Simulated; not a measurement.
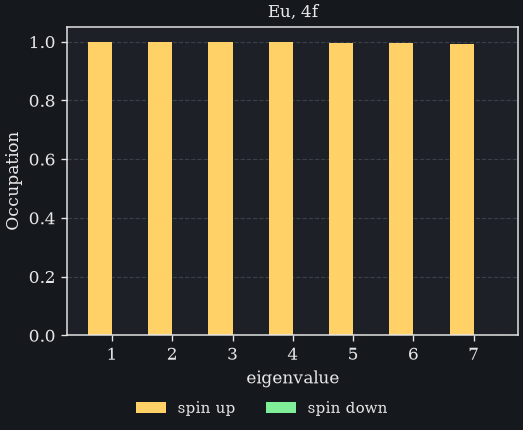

Eigenvalues of the local occupation matrix of the f shell (Löwdin-orthogonalised atomic projectors).

The material is EuCd2P2, space group P1 (No. 1), 5 atoms in the cell, EuCd2P2 type, all atoms moved at random (sigma 0.06 A), cell strained at random (1 %).

DFT PBE+U, scalar-relativistic, plane waves, PAW, Ueff = 6 eV on Eu f, spin-polarised, 6×6×4 k mesh, 420 eV cutoff, Gaussian smearing of 0.05 eV.

How many states of the shell are filled, counting eigenvalues over 0.6?

Answer. Counting eigenvalues over 0.6 as filled, Eu has 7 filled f states (f⁷), 7 up and 0 down; the eigenvalues sum to 7.0.

The atoms aren't at rest in this cell (largest force 1.9 eV/Å), so the relaxed material can differ. Spin-orbit coupling is left out, which matters for Eu. Open shells can settle in several states, and this one need not be the lowest.

Timing: the PBE+U single point behind this (5 atoms in its input) took 41 s (wall time) on 4 threads of Arm Neoverse V2, with a peak memory of 0.95 GiB. The host was shared, so the time is rough. The program was a development build.
